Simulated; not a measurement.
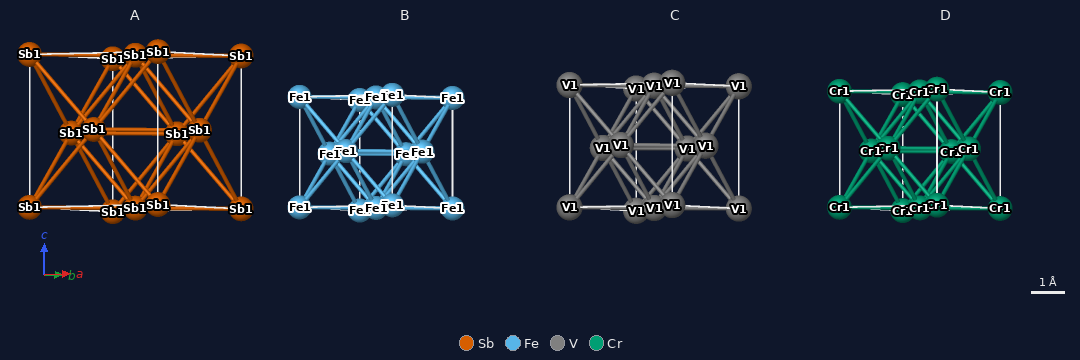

One structure type (space group Fm-3m for the parent) with different elements on its sites, each relaxed in cell and atoms to zero pressure (within 0.1 GPa). Style: ball-and-stick. Shown: the conventional cell (4 times the calculation's cell), from a free direction. Lengths and directions refer to the drawn axes.

Computed with DFT PBEsol, scalar-relativistic, plane waves, PAW. Set-up: plane-wave cutoff 420 eV; occupations gaussian; smearing width 0.1 eV. The k-mesh is chosen for each cell (16×16×16, 20×20×20). Spin polarisation is switched on in some of the runs only.

Give the formulas, and rank the crystals by volume per atom, smallest first.

B = Fe (9.9 Å³), D = Cr (11.5 Å³), C = V (13.4 Å³), A = Sb (26.2 Å³).

Which have a band gap?

Sb: metallic; Fe: metallic; V: metallic; Cr: metallic.

Run times: 4 of the runs behind this (PBEsol cell relaxation) needed 6.1 to 25 s of wall time each, on one thread of Arm Neoverse V2. The hosts were shared, and the program was a development build.
